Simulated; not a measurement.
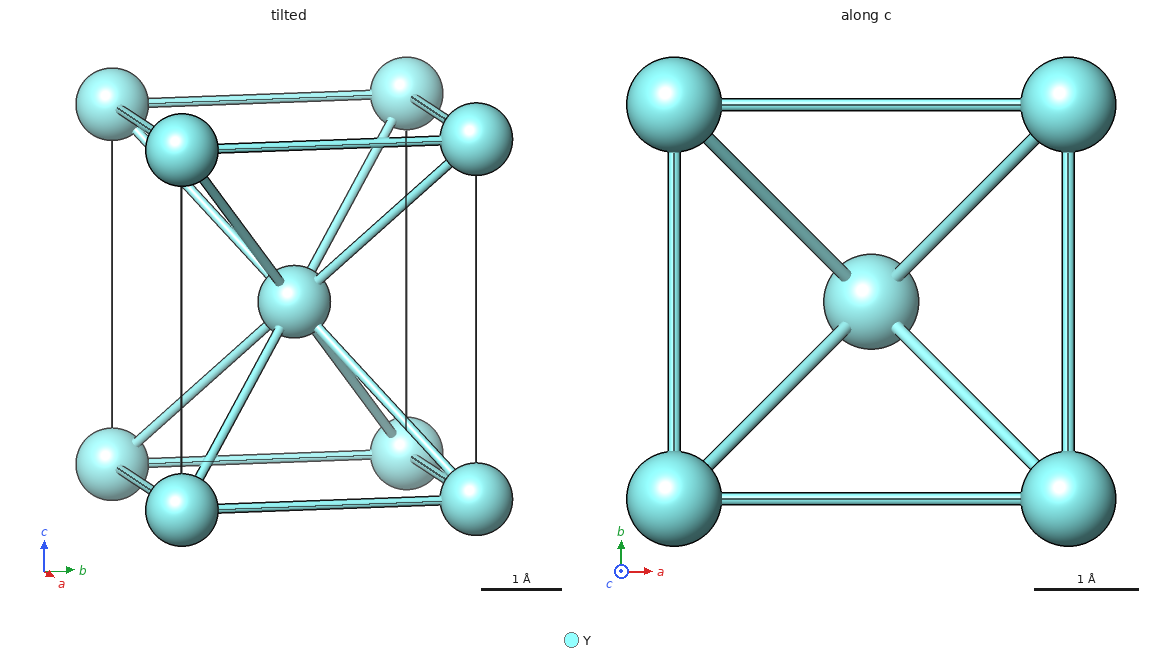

The figure gives a ball-and-stick picture of the atoms, viewed slightly off an axis and along the c axis. Atoms at the boundary of the conventional unit cell (the box) are drawn once for each face, edge or corner they touch.

> How many atoms belong to the cell?

2 (yttrium), counting shared atoms by their share.

> Which Bravais lattice does it have?

Body-centred tetragonal.

> Name the space group.

I4/mmm (No. 139), with Y on 2a.

> How do the bonded atoms link up through the crystal?

The bonds build a three-dimensional framework.

The initial geometry was a structure as deposited in the Crystallography Open Database. The cell was then strained or its atoms displaced on purpose. It was run through an electronic-structure code as a DFT input.

The r2SCAN single point behind this took 11 s on one thread (processor not recorded). The program was a development build.
